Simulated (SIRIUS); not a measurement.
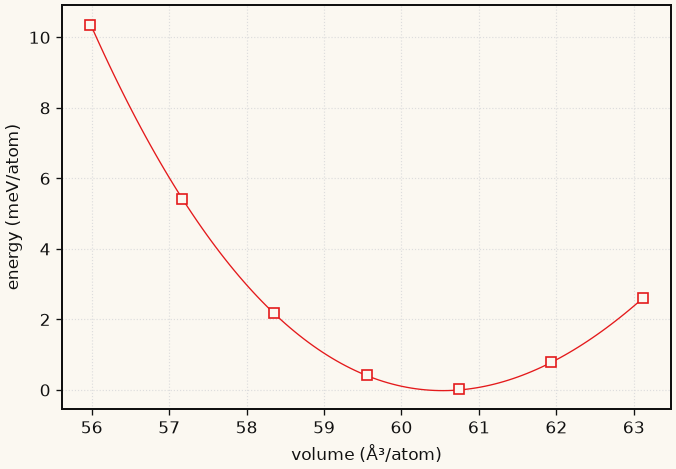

The plot gives the computed energy against volume.

How it was computed, with SIRIUS 7.10.0: plane-wave DFT, no spin polarisation; energies at scaled volumes of the given cell, shape and fractions fixed, counted from the fit's minimum, third-order Birch-Murnaghan fit. Level: PBE.

**For which of these solids was it computed?**
A. SrO, Fm-3m (No. 225)
B. CsI, Fm-3m (No. 225)
C. MgSc, Pm-3m (No. 221)
D. HfRu, Pm-3m (No. 221)

B, CsI: energy from 0.02 meV/atom to 10.36 meV/atom, V0 60.53 Å³/atom, B0 8.3 GPa. The others give: MgSc, energy from 0.00 meV/atom to 14.59 meV/atom, V0 23.28 Å³/atom, B0 49.4 GPa; HfRu, energy from 0.37 meV/atom to 64.01 meV/atom, V0 17.13 Å³/atom, B0 198 GPa; SrO, energy from 0.12 meV/atom to 46.19 meV/atom, V0 17.49 Å³/atom, B0 84.8 GPa.

Cost: 4 timed runs behind this (PBE equation of state; inputs of 2 atoms) took 4.1 to 9.4 min of wall time each, on one thread of Arm Neoverse V1 or Arm Neoverse V2. The hosts were shared with other jobs.
